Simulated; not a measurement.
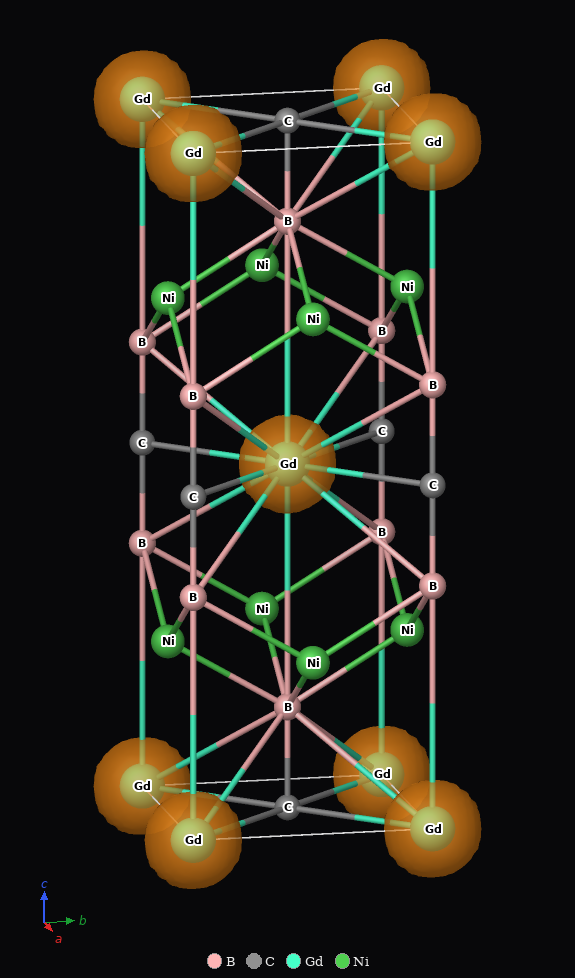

*GdNi2B2C. Isosurface of the spin density at +1 e/Å³ (orange), seen slightly off an axis. Sticks mark near contacts.*

Space group I4/mmm; a cell that goes back to a database of computed crystals (as listed there, or changed since), not necessarily the ambient phase; spin-polarised.

Theory: DFT PBEsol, scalar-relativistic, plane waves, PAW.

The density is the valence pseudo-density of a PAW calculation; it isn't the true density close to the nuclei.

**Describe the spin distribution.**

The largest spin moments sit on Gd: +6.8 μB (×2) in one cell of 12 atoms, with smaller moments on other sites: Ni (up to +0.06 μB): parallel main moments, as the calculation's own cell holds one site of this kind. The cell of the calculation (6 atoms) carries 7.1 μB of net spin moment.

Time and hardware: the PBEsol cell relaxation behind this (6 atoms in its input) took 81 s of wall time on 8 threads of Arm Neoverse V1, with a peak memory of 1.1 GiB. The host was shared, so the time is rough. The program was a development build.
